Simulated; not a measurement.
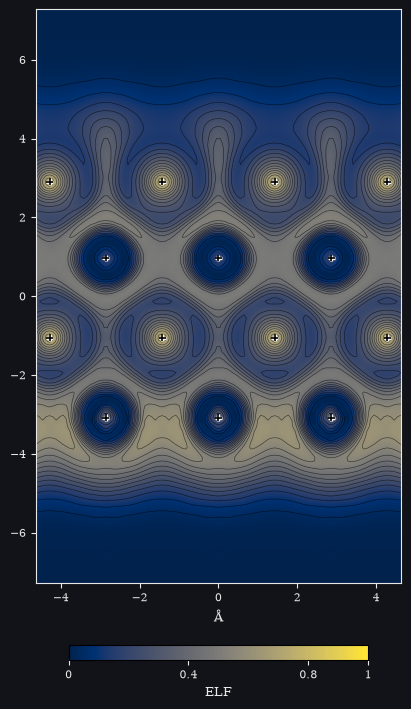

The electron localisation function on a plane through atoms (crosses mark nuclei in the plane).

Level of theory: DFT PBE+D3(BJ), scalar-relativistic, plane waves, PAW.

Candidates:
A. AlNi (slab), a = 2.86 Å, b = 4.04 Å, c = 23.06 Å, α = 90.00°, β = 90.00°, γ = 90.00°. Relaxed with some atoms held in place (force components of up to 0.6 eV/Å remain on those); computed without spin polarisation.
B. MgCO₃, a = 4.66 Å, b = 4.66 Å, c = 15.02 Å, α = 90.00°, β = 90.00°, γ = 120.00°. Space group R-3c.
C. CS₂, a = 5.46 Å, b = 4.94 Å, c = 8.35 Å, α = 90.00°, β = 90.00°, γ = 90.00°. Space group Cmce; a structure from a database of computed crystals, not necessarily the ambient phase; computed pressure about 5 GPa in this cell.

### Which candidate gave the map?

Candidate A: AlNi on the (010) plane of the calculation cell, a cut from vacuum to vacuum, which holds Al and Ni. Al–Ni (2.40 Å): the ELF is about 0.40 at the midpoint. Al–Ni (2.47 Å): the ELF is about 0.40 at the midpoint.

Wall times: PBE+D3(BJ) cell relaxation (2 runs, 6 to 10 atoms), 52 to 65 s each on 2 to 4 threads; PBE+D3(BJ) relaxation (8 atoms), 2.3 min on one thread. They ran on various AMD EPYC and Intel Xeon processors. Each time covers all that its run computed. The hosts were shared with other jobs. The program was a development build.
